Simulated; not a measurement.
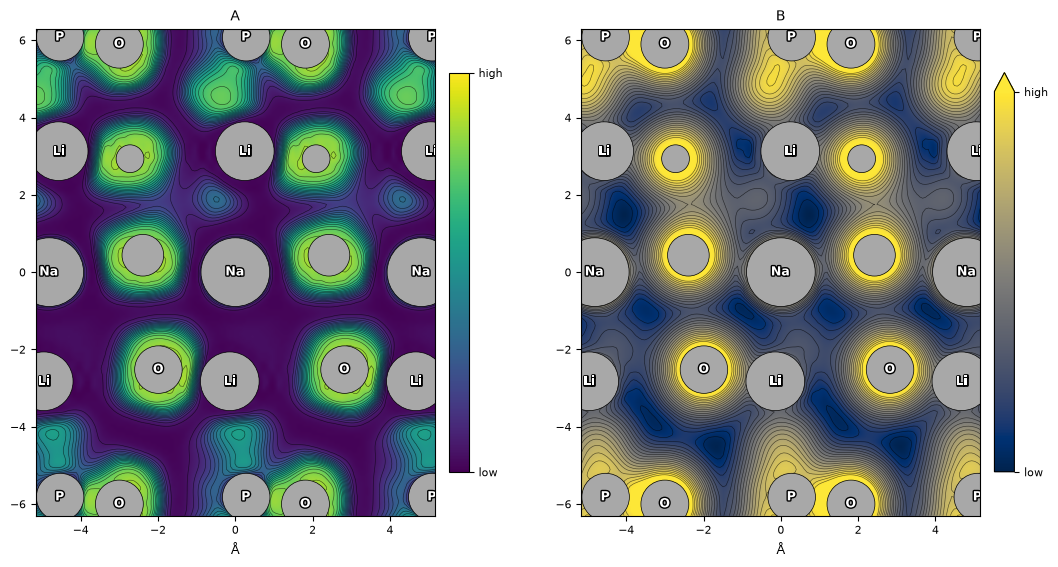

NaLi$_{2}$PO$_{4}$: 2 fields on the (110) plane of the conventional cell, with unlabelled colour scales. Grey discs cover the atomic cores.

Space group Pnma.

The calculation used DFT LDA, scalar-relativistic, plane waves, PAW.

**The panels show electron localisation function and valence pseudo-density in some order. Assign them.**

Panel A: electron localisation function. Panel B: valence pseudo-density. From the grid: P–O (1.55 Å): the density is about 1.7 e/Å³ at the midpoint; the ELF peaks at about 0.85 between the atoms. Li–O (1.90 Å): ρ at the midpoint is about 0.42 e/Å³; the ELF peaks at about 0.85 in the valence shell of O, 0.7 Å from its nucleus, and falls to about 0 next to Li; an ionic contact with no shared pair.

Run time: the LDA single point behind this (32 atoms in its input) needed 2.7 min of wall time on 8 threads of Intel Xeon at 2.5 GHz (Skylake/Cascade Lake), with a peak memory of 4.7 GiB. The host was shared, and the program was a development build.
